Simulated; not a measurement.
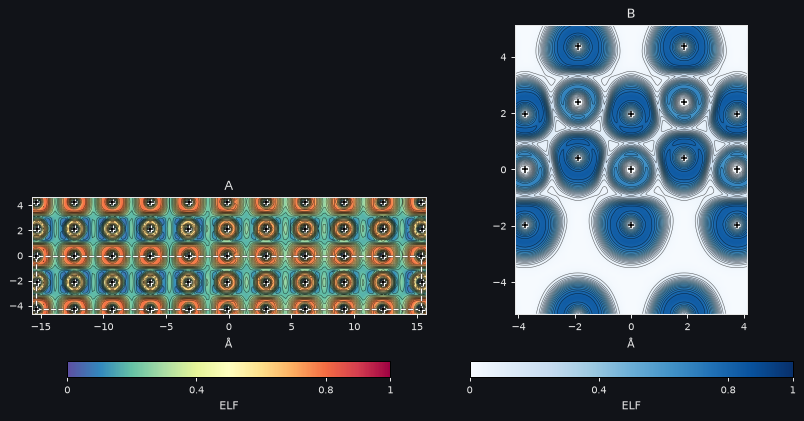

The electron localisation function of 2 systems, each on a plane through atoms (crosses mark nuclei in the plane).

The calculation used DFT PBEsol, scalar-relativistic, plane waves, PAW.

System 1: TaTiC2 (interface cell), the (110) plane of the calculation cell. Computed pressure about 12 GPa in this cell; computed without spin polarisation.

```
CELL_PARAMETERS angstrom
3.03587 0.00000 0.00021
0.00000 3.03587 0.00021
15.18237 15.18237 21.97517
ATOMIC_POSITIONS crystal
Ti 0.37725 0.37725 0.02452
C 0.88667 0.88667 0.02264
Ti 0.39435 0.39435 0.12111
C 0.89795 0.89795 0.12038
Ti 0.40867 0.40867 0.21824
C 0.90867 0.90867 0.21824
Ti 0.42299 0.42299 0.31538
C 0.91939 0.91939 0.31610
Ti 0.44010 0.44010 0.41197
C 0.93067 0.93067 0.41385
Ta 0.43992 0.43992 0.51200
C 0.93141 0.93141 0.51371
Ta 0.41615 0.41615 0.61675
C 0.92244 0.92244 0.61550
Ta 0.40867 0.40867 0.71824
C 0.90867 0.90867 0.71824
Ta 0.40119 0.40119 0.81974
C 0.89491 0.89491 0.82099
Ta 0.37743 0.37743 0.92448
C 0.88594 0.88594 0.92278
```

System 2: TiO2, the (100) plane of the conventional cell. Space group I4₁/amd; computed without spin polarisation.

```
Ti O
1.0
     3.77067    0.00000    0.00000
     0.00000    3.77067    0.00000
     0.00000    0.00000    9.54634
Ti O
4 8
Direct
  0.00000 0.00000 0.00000
  0.50000 0.50000 0.50000
  0.00000 0.50000 0.25000
  0.50000 0.00000 0.75000
  0.00000 0.00000 0.20762
  0.50000 0.50000 0.70762
  0.00000 0.50000 0.45762
  0.50000 0.00000 0.95762
  0.00000 0.50000 0.04238
  0.50000 0.00000 0.54238
  0.00000 0.00000 0.79238
  0.50000 0.50000 0.29238
```

Which map belongs to which system?

Answer. Panel A is system 1, TaTiC2: the plane holds Ti, C and Ta. Ta–C (2.15 Å): the ELF peaks at about 0.75 in the valence shell of C, 0.7 Å from its nucleus, and is about 0.25 at the midpoint. Panel B is system 2, TiO2: the plane holds Ti and O. Ti–O (1.93 Å): the ELF peaks at about 0.80 in the valence shell of O, 0.6 Å from its nucleus, and is about 0.20 at the midpoint: no shared electron pair shows on this line.

Time and hardware: of two timed runs behind this (PBEsol cell relaxation; inputs of 6 to 20 atoms), the shorter took 11 s of wall time and the longer 5.7 min, on 2 to 4 threads of Arm Neoverse V1 or Intel Xeon 6975P-C (Granite Rapids). Launch command of the longer: `dft run input.yaml --threads 2 --pin off --max-ram 5120MiB --backend cpu --events-out ev --progress --plain --runs-dir out`. The hosts were shared, and the program was a development build.
